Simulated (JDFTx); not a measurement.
AlAs: band-structure run

AlAs (F-43m, 2 atoms in the cell), computed with Kohn-Sham DFT of a periodic cell, LDA, SG15-PBE-1.2, no spin polarisation (JDFTx 1.7.0 (patched build)).

The structure derives from an entry of the Crystallography Open Database.

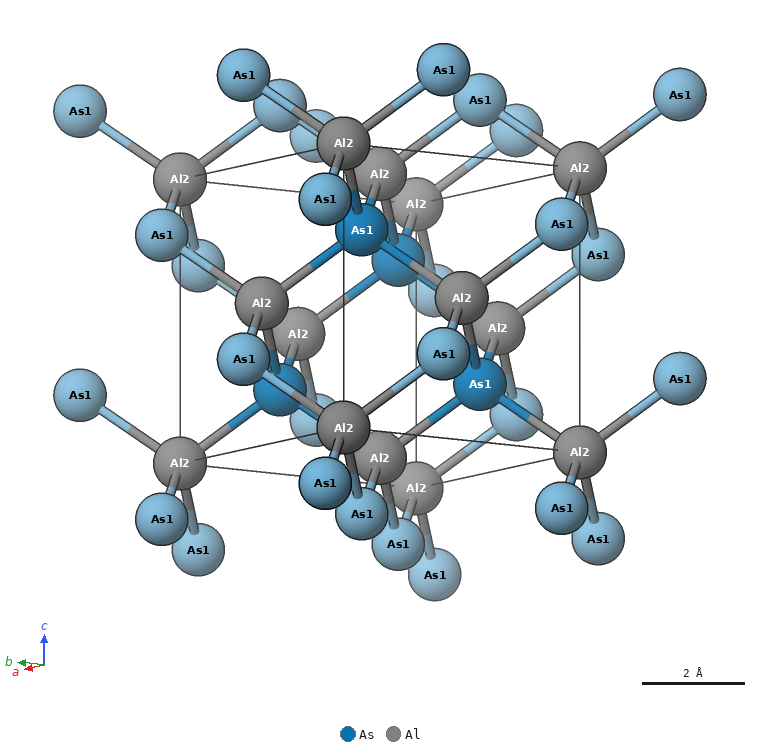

Figure 1. The structure (ball-and-stick view of the cell 4 times as large as that of the calculation, set on its symmetry axes, seen at an oblique angle; neighbours outside the cell are drawn fainter; atoms are numbered from 1 in the order of the input). An atom can appear more than once, as a periodic image.

Input:
```
lattice \
    0.0000000000     5.3486808231     5.3486808231 \
    5.3486808231     0.0000000000     5.3486808231 \
    5.3486808231     5.3486808231     0.0000000000
coords-type Lattice
ion As     0.7500000000     0.7500000000     0.7500000000 1
ion Al     0.0000000000     0.0000000000     0.0000000000 1

ion-species pseudo/As.upf
ion-species pseudo/Al.upf
elec-cutoff 40 320
elec-ex-corr lda-PW
elec-smearing Fermi 0.0018374661
elec-n-bands 14
electronic-minimize nIterations 30 energyDiffThreshold 1e-06
davidson-band-ratio 1.3
forces-output-coords Cartesian
include path.kpoints
symmetries none
fix-electron-density run.$VAR

dump-name bands.$VAR
dump End Ecomponents EigStats BandEigs Kpoints Forces
```

File path.kpoints:
```
kpoint +0.0000000000 +0.0000000000 +0.0000000000 0.020000000000
kpoint +0.0714285714 +0.0000000000 +0.0714285714 0.020000000000
kpoint +0.1428571429 +0.0000000000 +0.1428571429 0.020000000000
kpoint +0.2142857143 +0.0000000000 +0.2142857143 0.020000000000
kpoint +0.2857142857 +0.0000000000 +0.2857142857 0.020000000000
kpoint +0.3571428571 +0.0000000000 +0.3571428571 0.020000000000
kpoint +0.4285714286 +0.0000000000 +0.4285714286 0.020000000000
kpoint +0.5000000000 +0.0000000000 +0.5000000000 0.020000000000
kpoint +0.5000000000 +0.0833333333 +0.5833333333 0.020000000000
kpoint +0.5000000000 +0.1666666667 +0.6666666667 0.020000000000
kpoint +0.5000000000 +0.2500000000 +0.7500000000 0.020000000000
kpoint +0.4375000000 +0.3125000000 +0.7500000000 0.020000000000
kpoint +0.3750000000 +0.3750000000 +0.7500000000 0.020000000000
kpoint +0.3281250000 +0.3281250000 +0.6562500000 0.020000000000
kpoint +0.2812500000 +0.2812500000 +0.5625000000 0.020000000000
kpoint +0.2343750000 +0.2343750000 +0.4687500000 0.020000000000
kpoint +0.1875000000 +0.1875000000 +0.3750000000 0.020000000000
kpoint +0.1406250000 +0.1406250000 +0.2812500000 0.020000000000
kpoint +0.0937500000 +0.0937500000 +0.1875000000 0.020000000000
kpoint +0.0468750000 +0.0468750000 +0.0937500000 0.020000000000
kpoint +0.0000000000 +0.0000000000 +0.0000000000 0.020000000000
kpoint +0.0833333333 +0.0833333333 +0.0833333333 0.020000000000
kpoint +0.1666666667 +0.1666666667 +0.1666666667 0.020000000000
kpoint +0.2500000000 +0.2500000000 +0.2500000000 0.020000000000
kpoint +0.3333333333 +0.3333333333 +0.3333333333 0.020000000000
kpoint +0.4166666667 +0.4166666667 +0.4166666667 0.020000000000
kpoint +0.5000000000 +0.5000000000 +0.5000000000 0.020000000000
kpoint +0.5250000000 +0.4500000000 +0.5250000000 0.020000000000
kpoint +0.5500000000 +0.4000000000 +0.5500000000 0.020000000000
kpoint +0.5750000000 +0.3500000000 +0.5750000000 0.020000000000
kpoint +0.6000000000 +0.3000000000 +0.6000000000 0.020000000000
kpoint +0.6250000000 +0.2500000000 +0.6250000000 0.020000000000
kpoint +0.5625000000 +0.2500000000 +0.6875000000 0.020000000000
kpoint +0.5000000000 +0.2500000000 +0.7500000000 0.020000000000
kpoint +0.5000000000 +0.2916666667 +0.7083333333 0.020000000000
kpoint +0.5000000000 +0.3333333333 +0.6666666667 0.020000000000
kpoint +0.5000000000 +0.3750000000 +0.6250000000 0.020000000000
kpoint +0.5000000000 +0.4166666667 +0.5833333333 0.020000000000
kpoint +0.5000000000 +0.4583333333 +0.5416666667 0.020000000000
kpoint +0.5000000000 +0.5000000000 +0.5000000000 0.020000000000
kpoint +0.4791666667 +0.4791666667 +0.5416666667 0.020000000000
kpoint +0.4583333333 +0.4583333333 +0.5833333333 0.020000000000
kpoint +0.4375000000 +0.4375000000 +0.6250000000 0.020000000000
kpoint +0.4166666667 +0.4166666667 +0.6666666667 0.020000000000
kpoint +0.3958333333 +0.3958333333 +0.7083333333 0.020000000000
kpoint +0.3750000000 +0.3750000000 +0.7500000000 0.020000000000
kpoint +0.6250000000 +0.2500000000 +0.6250000000 0.020000000000
kpoint +0.5833333333 +0.1666666667 +0.5833333333 0.020000000000
kpoint +0.5416666667 +0.0833333333 +0.5416666667 0.020000000000
kpoint +0.5000000000 +0.0000000000 +0.5000000000 0.020000000000
```

Launched with:
```bash
jdftx -c 1 -i bands.in -o bands.out
```

Output:
```
*************** JDFTx 1.7.0 (patched build) ***************

Input parsed successfully to the following command list (including defaults):
[... the input with its defaults ...]

---------- Initializing the Grid ----------
R =
[            0      5.34868      5.34868  ]
[      5.34868            0      5.34868  ]
[      5.34868      5.34868            0  ]
unit cell volume = 306.034
G =
[  -0.587358   0.587358   0.587358  ]
[   0.587358  -0.587358   0.587358  ]
[   0.587358   0.587358  -0.587358  ]
Minimum fftbox size, Smin = [  64  64  64  ]
Chosen fftbox size, S = [  64  64  64  ]

---------- Initializing tighter grid for wavefunction operations ----------
R =
[            0      5.34868      5.34868  ]
[      5.34868            0      5.34868  ]
[      5.34868      5.34868            0  ]
unit cell volume = 306.034
G =
[  -0.587358   0.587358   0.587358  ]
[   0.587358  -0.587358   0.587358  ]
[   0.587358   0.587358  -0.587358  ]
Minimum fftbox size, Smin = [  44  44  44  ]
Chosen fftbox size, S = [  48  48  48  ]

---------- Exchange Correlation functional ----------
Initalized Slater LDA exchange.
Initalized Perdew-Wang LDA correlation.

---------- Setting up pseudopotentials ----------
Width of ionic core gaussian charges (only for fluid interactions / plotting) set to 0

Reading pseudopotential file 'pseudo/As.upf':
  'As' pseudopotential, 'PBE' functional
  WARNING: this pseudopotential is for another kind of functional than that of the calculation, 'lda-PW'.
  Generated using ONCVPSP code by D. R. Hamann
  5 valence electrons, 0 orbitals, 6 projectors, 602 radial grid points, with lMax = 2
  Core radius for overlap checks: 2.53 bohrs.

Reading pseudopotential file 'pseudo/Al.upf':
  'Al' pseudopotential, 'PBE' functional
  WARNING: this pseudopotential is for another kind of functional than that of the calculation, 'lda-PW'.
  Generated using ONCVPSP code by D. R. Hamann
  11 valence electrons, 0 orbitals, 4 projectors, 602 radial grid points, with lMax = 1
  Core radius for overlap checks: 2.11 bohrs.

Initialized 2 species with 2 total atoms.

Folded 50 k-points by 1x1x1 to 50 k-points.

---------- Setting up k-points, bands, fillings ----------
No reducable k-points.
Computing the number of bands and number of electrons
Calculating initial fillings.
nElectrons:  16.000000   nBands: 14   nStates: 50

----- Setting up reduced wavefunction bases (one per k-point) -----
average nbasis = 3699.520 , ideal nbasis = 3697.890

---------- Setting up ewald sum ----------
Optimum gaussian width for ewald sums = 2.429278 bohr.
Real space sum over 1331 unit cells with max indices [  5  5  5  ]
Reciprocal space sum over 2197 terms with max indices [  6  6  6  ]

---------- Allocating electronic variables ----------
Reading n from file 'run.n' ... done
Initializing wave functions:  (No orbitals for LCAO)  bandwidth-limited random numbers

----------- Band structure minimization -------------
Minimization will be done independently for each quantum number.

---- Minimization of quantum number:     0  [ +0.0000000 +0.0000000 +0.0000000 ]  0.040000000 ----
BandDavidson: Iter:   0  Eband: +0.185331874854109
BandDavidson: Iter:   1  Eband: -0.063108434878139  dEband: -2.484403e-01
BandDavidson: Iter:   2  Eband: -0.220504238272512  dEband: -1.573958e-01
BandDavidson: Iter:   3  Eband: -0.266091396454952  dEband: -4.558716e-02
[... 706 lines of inner loops ...]
BandDavidson: Iter:  10  Eband: -0.269065277886902  dEband: -1.321254e-06
BandDavidson: Iter:  11  Eband: -0.269065579690724  dEband: -3.018038e-07
BandDavidson: Converged (dEband<1.000000e-06)
	FillingsUpdate:  mu: +0.240904162  nElectrons: 16.000000

Dumping 'bands.eigStats' ...
	eMin: -3.544460 at state 9 ( [ +0.500000 +0.166667 -0.333333 ] spin 0 )
	HOMO: +0.217659 at state 0 ( [ +0.000000 +0.000000 +0.000000 ] spin 0 )
	mu  : +0.240904
	LUMO: +0.261871 at state 49 ( [ +0.500000 +0.000000 +0.500000 ] spin 0 )
	eMax: +0.678983 at state 49 ( [ +0.500000 +0.000000 +0.500000 ] spin 0 )
	HOMO-LUMO gap: +0.044212
	Optical gap  : +0.064981 at state 20 ( [ +0.000000 +0.000000 +0.000000 ] spin 0 )
Done!
```

Key numbers:

```csv
quantity,value
outcome,converged
space group (tolerance 0.01 Å),F-43m (216)
electrons treated,16
gap on the band path,1.20 eV
hardware,"1 thread of Intel Xeon (Granite Rapids), 32 GiB of memory available, shared host"
wall time,22 s
peak memory,0.09 GiB
```

Notes:

Notes on the run: WARNING: this pseudopotential is for another kind of functional than that of the calculation, 'lda-PW'. Points of doubt noted for this run: coarse mesh.
